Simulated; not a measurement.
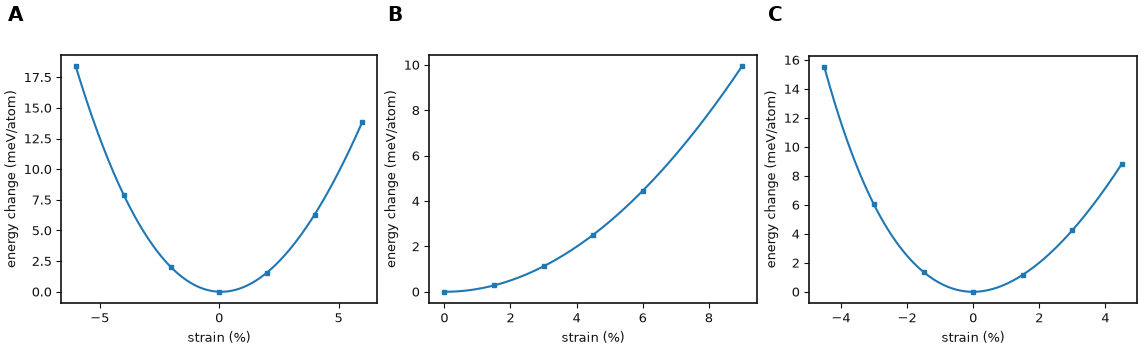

Each panel shows the energy change against strain for one of these solids: BaTiO₃, P4mm (No. 99), 12.7 Å³/atom, strain kind clamped c; CuI, P4/nmm (No. 129), 25.9 Å³/atom, strain kind uniaxial a; MgS, P6_3mc (No. 186), 22.5 Å³/atom, strain kind shear ca.

Calculation: energy, stress and cell of a relaxed crystal along a series of strains, atoms and what the cell freedom names relaxed within the symmetry; stress is positive in compression; plane waves with PAW datasets, Γ-centred k mesh; energies extrapolated to zero smearing. Level: PBEsol, no spin polarisation.

### Match the panels to the solids.

A is CuI (energy change from 0.00 meV/atom to 18.38 meV/atom); B is MgS (energy change from 0.00 meV/atom to 9.93 meV/atom); C is BaTiO₃ (energy change from 0.00 meV/atom to 15.51 meV/atom).

For MgS, limits of the calculation: odd k mesh can miss points on the zone edge.

Timing: 20 timed runs behind this (inputs of 4 to 5 atoms) took 2.9 to 93 s of wall time each (median 39 s), on one thread of various Arm Neoverse and Intel Xeon processors. The hosts were shared with other jobs. The program was a development build.
